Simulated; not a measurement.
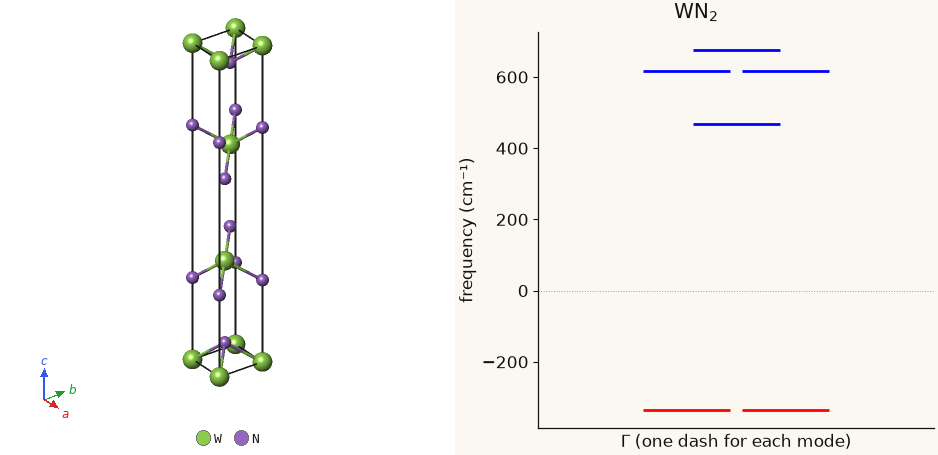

**Figure.** Zone-centre optical phonon frequencies (the three acoustic modes are left out) for WN₂, space group R-3m (No. 166). Imaginary frequencies are drawn as negative. The conventional cell is drawn beside the plot.

Two modes are imaginary, the softest at 336.0i cm⁻¹, so the structure is dynamically unstable. The highest mode lies at 676.8 cm⁻¹ (without the field of polar modes). The optical modes lie at 336.0i (×2), 469.3, 617.1 (×2), 676.8 cm⁻¹.

Computed with an electronic-structure code: harmonic phonon frequencies at the zone centre with atoms at rest in the given cell, without the long-range term of polar modes, the three translations left out, imaginary frequencies are negative; plane waves with PAW datasets, Γ-centred k mesh. Level: PBE with D3(BJ), no spin polarisation.

| setting | value |
| --- | --- |
| wave cutoff | 420 eV |
| k mesh | 12×12×12 |
| occupations | Gaussian |
| smearing width | 0.01 eV |
| volume relative to the relaxed cell | 0.98 |
| phonon method | linear response |

Structure:
```
CELL_PARAMETERS angstrom
1.50119 0.86671 4.65673
-1.50119 0.86671 4.65673
0.00000 -1.73342 4.65673
ATOMIC_POSITIONS crystal
W 0.00000 0.00000 0.00000
N 0.25885 0.25885 0.25885
N 0.74115 0.74115 0.74115
```

Limits of the calculation: a crossing between the sampled k points may be missed.

Cost: the PBE+D3(BJ) phonon run behind this took 4.9 min of wall time on one thread of Intel Xeon at 2.5 GHz (Skylake/Cascade Lake), with a peak memory of 1.1 GiB. Command: `dft run input.yaml --threads 1 --pin off --max-ram 3072MiB --backend cpu --events-out ev --progress --plain --runs-dir out`. The host was shared, and the program was a development build.
